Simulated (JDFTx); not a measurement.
## Run report: Ti, geometry relaxation (part 1 of 2)

Ti (P6₃/mmc, 2 atoms in the cell), computed with Kohn-Sham DFT of a periodic cell, PBEsol, SG15-PBE-1.2, no spin polarisation (JDFTx 1.7.0 (patched build)).

The structure derives from an entry of the Crystallography Open Database.

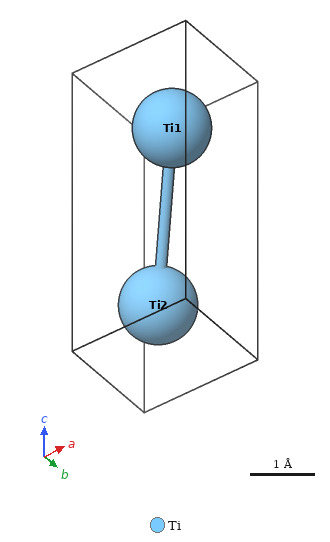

*The structure as given in the input (ball-and-stick view of the cell of the calculation, seen at an oblique angle; atoms are numbered from 1 in the order of the input). An atom can appear more than once, as a periodic image.*

## Input file
```
lattice \
    5.5746920676    -2.7873460338     0.0000000000 \
    0.0000000000     4.8278249489     0.0000000000 \
    0.0000000000     0.0000000000     8.8439182632
coords-type Cartesian
ion Ti     2.7873460341     1.6092749828     6.6329386974 1
ion Ti    -0.0000000003     3.2185499661     2.2109795658 1

ion-species pseudo/Ti.upf
elec-cutoff 40 320
elec-ex-corr gga-PBEsol
kpoint-folding 3 3 2
elec-smearing Fermi 0.0018374661
elec-n-bands 18
electronic-SCF nIterations 100 energyDiffThreshold 1e-09
electronic-minimize nIterations 30 energyDiffThreshold 1e-7
forces-output-coords Cartesian
lattice-minimize nIterations 40 energyDiffThreshold 1e-6

dump-name run.$VAR
dump End Ecomponents EigStats BandEigs Kpoints Forces Stress
```

Run on 1 thread of Intel Xeon (Sapphire Rapids), 32 GiB of memory available, shared host.

Run as:
```bash
jdftx -c 1 -i Ti.in -o Ti.out
```

## Log
```
*************** JDFTx 1.7.0 (patched build) ***************

Input parsed successfully to the following command list (including defaults):
[... the input with its defaults ...]

---------- Setting up symmetries ----------

Found 24 point-group symmetries of the bravais lattice
Found 24 space-group symmetries with basis
Applied RMS atom displacement 3.43188e-10 bohrs to make symmetries exact.

---------- Initializing the Grid ----------
R =
[      5.57469     -2.78735            0  ]
[            0      4.82782            0  ]
[            0            0      8.84392  ]
unit cell volume = 238.022
G =
[    1.12709   0.650726         -0  ]
[          0    1.30145          0  ]
[          0         -0   0.710453  ]
Minimum fftbox size, Smin = [  48  48  72  ]
Chosen fftbox size, S = [  48  48  72  ]

---------- Initializing tighter grid for wavefunction operations ----------
R =
[      5.57469     -2.78735            0  ]
[            0      4.82782            0  ]
[            0            0      8.84392  ]
unit cell volume = 238.022
G =
[    1.12709   0.650726         -0  ]
[          0    1.30145          0  ]
[          0         -0   0.710453  ]
Minimum fftbox size, Smin = [  32  32  52  ]
Chosen fftbox size, S = [  32  32  54  ]

---------- Exchange Correlation functional ----------
Initalized PBEsol GGA exchange.
Initalized PBEsol GGA correlation.

---------- Setting up pseudopotentials ----------
Width of ionic core gaussian charges (only for fluid interactions / plotting) set to 0

Reading pseudopotential file 'pseudo/Ti.upf':
  'Ti' pseudopotential, 'PBE' functional
  Generated using ONCVPSP code by D. R. Hamann
  12 valence electrons, 0 orbitals, 6 projectors, 602 radial grid points, with lMax = 2
  Core radius for overlap checks: 2.07 bohrs.

Initialized 1 species with 2 total atoms.

Folded 1 k-points by 3x3x2 to 18 k-points.

---------- Setting up k-points, bands, fillings ----------
Reduced to 6 k-points under symmetry.
Computing the number of bands and number of electrons
Calculating initial fillings.
nElectrons:  24.000000   nBands: 18   nStates: 6

----- Setting up reduced wavefunction bases (one per k-point) -----
average nbasis = 2878.500 , ideal nbasis = 2876.081

---------- Setting up ewald sum ----------
Optimum gaussian width for ewald sums = 2.202643 bohr.
Real space sum over 1521 unit cells with max indices [  6  6  4  ]
Reciprocal space sum over 2057 terms with max indices [  5  5  8  ]

---------- Allocating electronic variables ----------
Initializing wave functions:  (No orbitals for LCAO)  bandwidth-limited random numbers

--------- Lattice Minimization ---------

Setting the auxilliary hamiltonian equal to the subspace hamiltonian.

-------- Electronic minimization -----------
Will mix electronic density at each iteration.
	FillingsUpdate:  mu: +1.114565290  nElectrons: 24.000000
	FillingsUpdate:  mu: -0.551373236  nElectrons: 24.000000
SCF: Cycle:  0   F: -109.818326297227841   dF: -3.489e+01   |Residual|: 3.699e+00   |deigs|: 2.160e+00
	FillingsUpdate:  mu: -0.404359849  nElectrons: 24.000000
SCF: Cycle:  1   F: -109.147947203109140   dF: +6.704e-01   |Residual|: 3.056e+00   |deigs|: 5.973e-01
	FillingsUpdate:  mu: +0.886960935  nElectrons: 24.000000
SCF: Cycle:  2   F: -107.333982005624478   dF: +1.814e+00   |Residual|: 3.419e+00   |deigs|: 1.864e+00
	FillingsUpdate:  mu: +0.530756032  nElectrons: 24.000000
SCF: Cycle:  3   F: -114.608598295706557   dF: -7.275e+00   |Residual|: 7.294e-01   |deigs|: 6.669e-01
	FillingsUpdate:  mu: +0.497612543  nElectrons: 24.000000
SCF: Cycle:  4   F: -115.117996490597747   dF: -5.094e-01   |Residual|: 3.176e-01   |deigs|: 1.011e-01
	FillingsUpdate:  mu: +0.491079941  nElectrons: 24.000000
SCF: Cycle:  5   F: -115.195626577627166   dF: -7.763e-02   |Residual|: 2.159e-01   |deigs|: 1.508e-02
	FillingsUpdate:  mu: +0.506877512  nElectrons: 24.000000
SCF: Cycle:  6   F: -115.188816837280385   dF: +6.810e-03   |Residual|: 1.873e-01   |deigs|: 2.537e-02
	FillingsUpdate:  mu: +0.481378824  nElectrons: 24.000000
SCF: Cycle:  7   F: -115.226349868409088   dF: -3.753e-02   |Residual|: 3.444e-02   |deigs|: 5.176e-02
	FillingsUpdate:  mu: +0.480120117  nElectrons: 24.000000
SCF: Cycle:  8   F: -115.227181853939456   dF: -8.320e-04   |Residual|: 3.408e-02   |deigs|: 2.490e-03
	FillingsUpdate:  mu: +0.483171607  nElectrons: 24.000000
SCF: Cycle:  9   F: -115.227857628833760   dF: -6.758e-04   |Residual|: 9.806e-03   |deigs|: 5.756e-03
	FillingsUpdate:  mu: +0.482132786  nElectrons: 24.000000
SCF: Cycle: 10   F: -115.227763995398718   dF: +9.363e-05   |Residual|: 1.630e-02   |deigs|: 2.110e-03
	FillingsUpdate:  mu: +0.483847365  nElectrons: 24.000000
SCF: Cycle: 11   F: -115.228043569561478   dF: -2.796e-04   |Residual|: 5.899e-03   |deigs|: 3.261e-03
	FillingsUpdate:  mu: +0.484386071  nElectrons: 24.000000
SCF: Cycle: 12   F: -115.228105159026526   dF: -6.159e-05   |Residual|: 2.120e-03   |deigs|: 1.313e-03
	FillingsUpdate:  mu: +0.484587672  nElectrons: 24.000000
SCF: Cycle: 13   F: -115.228128322692896   dF: -2.316e-05   |Residual|: 4.166e-04   |deigs|: 1.064e-03
	FillingsUpdate:  mu: +0.484677153  nElectrons: 24.000000
SCF: Cycle: 14   F: -115.228141169704458   dF: -1.285e-05   |Residual|: 5.991e-04   |deigs|: 1.145e-03
	FillingsUpdate:  mu: +0.484651880  nElectrons: 24.000000
SCF: Cycle: 15   F: -115.228151043087152   dF: -9.873e-06   |Residual|: 5.025e-04   |deigs|: 1.773e-03
	FillingsUpdate:  mu: +0.484600555  nElectrons: 24.000000
SCF: Cycle: 16   F: -115.228158008180245   dF: -6.965e-06   |Residual|: 1.900e-04   |deigs|: 1.495e-03
	FillingsUpdate:  mu: +0.484584602  nElectrons: 24.000000
SCF: Cycle: 17   F: -115.228162612695940   dF: -4.605e-06   |Residual|: 1.948e-04   |deigs|: 1.519e-03
	FillingsUpdate:  mu: +0.484583007  nElectrons: 24.000000
SCF: Cycle: 18   F: -115.228165848736481   dF: -3.236e-06   |Residual|: 1.459e-04   |deigs|: 1.456e-03
	FillingsUpdate:  mu: +0.484594346  nElectrons: 24.000000
SCF: Cycle: 19   F: -115.228168030374448   dF: -2.182e-06   |Residual|: 1.743e-04   |deigs|: 1.454e-03
	FillingsUpdate:  mu: +0.484551282  nElectrons: 24.000000
SCF: Cycle: 20   F: -115.228169415548493   dF: -1.385e-06   |Residual|: 2.598e-04   |deigs|: 6.875e-04
	FillingsUpdate:  mu: +0.484584420  nElectrons: 24.000000
SCF: Cycle: 21   F: -115.228170275891415   dF: -8.603e-07   |Residual|: 1.535e-04   |deigs|: 1.094e-04
	FillingsUpdate:  mu: +0.484580754  nElectrons: 24.000000
SCF: Cycle: 22   F: -115.228170947960535   dF: -6.721e-07   |Residual|: 1.339e-04   |deigs|: 5.825e-05
	FillingsUpdate:  mu: +0.484581949  nElectrons: 24.000000
SCF: Cycle: 23   F: -115.228171427295919   dF: -4.793e-07   |Residual|: 1.595e-04   |deigs|: 4.037e-05
	FillingsUpdate:  mu: +0.484580426  nElectrons: 24.000000
SCF: Cycle: 24   F: -115.228171720810565   dF: -2.935e-07   |Residual|: 2.043e-04   |deigs|: 3.892e-05
	FillingsUpdate:  mu: +0.484581466  nElectrons: 24.000000
SCF: Cycle: 25   F: -115.228171905555911   dF: -1.847e-07   |Residual|: 2.048e-04   |deigs|: 3.604e-05
	FillingsUpdate:  mu: +0.484580740  nElectrons: 24.000000
SCF: Cycle: 26   F: -115.228172082029076   dF: -1.765e-07   |Residual|: 2.033e-04   |deigs|: 3.964e-05
	FillingsUpdate:  mu: +0.484582581  nElectrons: 24.000000
SCF: Cycle: 27   F: -115.228172176643966   dF: -9.461e-08   |Residual|: 1.792e-04   |deigs|: 3.438e-05
	FillingsUpdate:  mu: +0.484583169  nElectrons: 24.000000
SCF: Cycle: 28   F: -115.228172212212627   dF: -3.557e-08   |Residual|: 2.023e-04   |deigs|: 2.703e-05
	FillingsUpdate:  mu: +0.484583735  nElectrons: 24.000000
SCF: Cycle: 29   F: -115.228172244776445   dF: -3.256e-08   |Residual|: 2.022e-04   |deigs|: 3.060e-05
	FillingsUpdate:  mu: +0.484585725  nElectrons: 24.000000
SCF: Cycle: 30   F: -115.228172259705744   dF: -1.493e-08   |Residual|: 2.833e-04   |deigs|: 2.998e-05
	FillingsUpdate:  mu: +0.484584937  nElectrons: 24.000000
SCF: Cycle: 31   F: -115.228172270643825   dF: -1.094e-08   |Residual|: 2.797e-04   |deigs|: 2.243e-05
	FillingsUpdate:  mu: +0.484582850  nElectrons: 24.000000
SCF: Cycle: 32   F: -115.228172284907927   dF: -1.426e-08   |Residual|: 6.557e-05   |deigs|: 2.657e-05
	FillingsUpdate:  mu: +0.484583127  nElectrons: 24.000000
SCF: Cycle: 33   F: -115.228172288467292   dF: -3.559e-09   |Residual|: 3.217e-05   |deigs|: 2.388e-05
	FillingsUpdate:  mu: +0.484586100  nElectrons: 24.000000
SCF: Cycle: 34   F: -115.228172291419028   dF: -2.952e-09   |Residual|: 5.618e-05   |deigs|: 2.199e-05
	FillingsUpdate:  mu: +0.484585245  nElectrons: 24.000000
SCF: Cycle: 35   F: -115.228172293696204   dF: -2.277e-09   |Residual|: 2.908e-05   |deigs|: 2.388e-05
	FillingsUpdate:  mu: +0.484583770  nElectrons: 24.000000
SCF: Cycle: 36   F: -115.228172295071204   dF: -1.375e-09   |Residual|: 1.576e-05   |deigs|: 2.604e-05
	FillingsUpdate:  mu: +0.484585605  nElectrons: 24.000000
SCF: Cycle: 37   F: -115.228172296012701   dF: -9.415e-10   |Residual|: 8.762e-06   |deigs|: 2.060e-05
	FillingsUpdate:  mu: +0.484584755  nElectrons: 24.000000
SCF: Cycle: 38   F: -115.228172296674060   dF: -6.614e-10   |Residual|: 3.804e-06   |deigs|: 1.922e-05
SCF: Converged (|Delta E|<1.000000e-09 for 2 iters).

Setting wave functions to eigenvectors of Hamiltonian
# Lattice vectors:
R =
[      5.57469     -2.78735            0  ]
[            0      4.82782            0  ]
[            0            0      8.84392  ]
unit cell volume = 238.022

# Strain tensor in Cartesian coordinates:
[            0            0            0  ]
[            0            0            0  ]
[            0            0            0  ]

# Stress tensor in Cartesian coordinates [Eh/a0^3]:
[  0.000181533            0            0  ]
[            0  0.000181533            0  ]
[            0            0  0.000304221  ]

# Ionic positions in cartesian coordinates:
ion Ti   2.787346033800000   1.609274982966666   6.632938697400000 1
ion Ti   0.000000000000000   3.218549965933333   2.210979565800000 1

# Forces in Cartesian coordinates:
force Ti   0.000000000000000  -0.000000000000000   0.000000000000000 1
force Ti   0.000000000000000   0.000000000000000   0.000000000000000 1

# Energy components:
   Eewald =      -84.5410389958572495
       EH =       23.3459407446529212
     Eloc =      -72.4922266069957573
      Enl =      -10.9552927478039965
      Exc =      -14.1066792468737958
       KE =       43.5213787706964368
-------------------------------------
     Etot =     -115.2279180821814748
       TS =        0.0002542144925840
-------------------------------------
        F =     -115.2281722966740602

LatticeMinimize: Iter:   0  F: -115.228172296674060  |grad|_K:  1.529e-02

-------- Electronic minimization -----------
Will mix electronic density at each iteration.
	FillingsUpdate:  mu: +0.484584755  nElectrons: 24.000000
	FillingsUpdate:  mu: +0.488570373  nElectrons: 24.000000
SCF: Cycle:  0   F: -115.228256443969556   dF: -1.454e-04   |Residual|: 1.627e-02   |deigs|: 2.784e-05
	FillingsUpdate:  mu: +0.487275277  nElectrons: 24.000000
SCF: Cycle:  1   F: -115.228381090921218   dF: -1.246e-04   |Residual|: 5.555e-03   |deigs|: 2.782e-03
	FillingsUpdate:  mu: +0.486805752  nElectrons: 24.000000
SCF: Cycle:  2   F: -115.228396153920883   dF: -1.506e-05   |Residual|: 1.476e-03   |deigs|: 1.070e-03
	FillingsUpdate:  mu: +0.487164915  nElectrons: 24.000000
SCF: Cycle:  3   F: -115.228397989264579   dF: -1.835e-06   |Residual|: 8.209e-04   |deigs|: 6.798e-04
	FillingsUpdate:  mu: +0.487080713  nElectrons: 24.000000
SCF: Cycle:  4   F: -115.228398447960473   dF: -4.587e-07   |Residual|: 3.063e-04   |deigs|: 1.757e-04
	FillingsUpdate:  mu: +0.487026823  nElectrons: 24.000000
SCF: Cycle:  5   F: -115.228398550550793   dF: -1.026e-07   |Residual|: 1.202e-04   |deigs|: 1.066e-04
	FillingsUpdate:  mu: +0.487049519  nElectrons: 24.000000
SCF: Cycle:  6   F: -115.228398581169841   dF: -3.062e-08   |Residual|: 7.182e-05   |deigs|: 4.800e-05
	FillingsUpdate:  mu: +0.487046339  nElectrons: 24.000000
SCF: Cycle:  7   F: -115.228398601000592   dF: -1.983e-08   |Residual|: 3.918e-05   |deigs|: 2.897e-05
	FillingsUpdate:  mu: +0.487045459  nElectrons: 24.000000
SCF: Cycle:  8   F: -115.228398605651876   dF: -4.651e-09   |Residual|: 2.206e-05   |deigs|: 2.881e-05
	FillingsUpdate:  mu: +0.487044585  nElectrons: 24.000000
SCF: Cycle:  9   F: -115.228398607477075   dF: -1.825e-09   |Residual|: 7.812e-06   |deigs|: 1.525e-05
	FillingsUpdate:  mu: +0.487043370  nElectrons: 24.000000
SCF: Cycle: 10   F: -115.228398608426701   dF: -9.496e-10   |Residual|: 9.829e-06   |deigs|: 1.352e-05
	FillingsUpdate:  mu: +0.487043797  nElectrons: 24.000000
SCF: Cycle: 11   F: -115.228398608960276   dF: -5.336e-10   |Residual|: 4.383e-06   |deigs|: 1.214e-05
SCF: Converged (|Delta E|<1.000000e-09 for 2 iters).

Setting wave functions to eigenvectors of Hamiltonian
LatticeMinimize: 	Wolfe criterion not satisfied: alpha: 1  (E-E0)/|gdotd0|: -0.96821  gdotd/gdotd0: 0.934411 (taking cubic step)

-------- Electronic minimization -----------
Will mix electronic density at each iteration.
	FillingsUpdate:  mu: +0.487043797  nElectrons: 24.000000
	FillingsUpdate:  mu: +0.495031576  nElectrons: 24.000000
SCF: Cycle:  0   F: -115.228245535938655   dF: -5.948e-04   |Residual|: 3.250e-02   |deigs|: 8.105e-05
	FillingsUpdate:  mu: +0.492473244  nElectrons: 24.000000
SCF: Cycle:  1   F: -115.228734752854038   dF: -4.892e-04   |Residual|: 1.111e-02   |deigs|: 5.521e-03
	FillingsUpdate:  mu: +0.491516214  nElectrons: 24.000000
[... 12 further cycles ...]
SCF: Cycle: 14   F: -115.228804765057788   dF: -4.520e-10   |Residual|: 1.994e-05   |deigs|: 1.690e-05
	FillingsUpdate:  mu: +0.491995954  nElectrons: 24.000000
SCF: Cycle: 15   F: -115.228804765367968   dF: -3.102e-10   |Residual|: 2.302e-05   |deigs|: 1.710e-05
SCF: Converged (|Delta E|<1.000000e-09 for 2 iters).

Setting wave functions to eigenvectors of Hamiltonian
# Lattice vectors:
R =
[      5.55589     -2.77795            0  ]
[            0      4.81154            0  ]
[            0            0      8.79396  ]
unit cell volume = 235.084

# Strain tensor in Cartesian coordinates:
[  -0.00337253            0            0  ]
[            0  -0.00337253            0  ]
[            0            0  -0.00564898  ]

# Stress tensor in Cartesian coordinates [Eh/a0^3]:
[  0.000146069            0            0  ]
[            0  0.000146069            0  ]
[            0            0  0.000248273  ]

# Ionic positions in cartesian coordinates:
ion Ti   2.777945619482241   1.603847651229535   6.595469379033679 1
ion Ti  -0.000000000000000   3.207695302459070   2.198489793011226 1

# Forces in Cartesian coordinates:
force Ti   0.000000000000000  -0.000000000000000   0.000000000000000 1
force Ti   0.000000000000000   0.000000000000000   0.000000000000000 1

# Energy components:
   Eewald =      -84.8901666913291990
       EH =       23.1829591230196463
     Eloc =      -71.9949805388435919
      Enl =      -10.9562391640890908
      Exc =      -14.1165637210063242
       KE =       43.5464343100691593
-------------------------------------
     Etot =     -115.2285566821793878
       TS =        0.0002480831885812
-------------------------------------
        F =     -115.2288047653679683
```
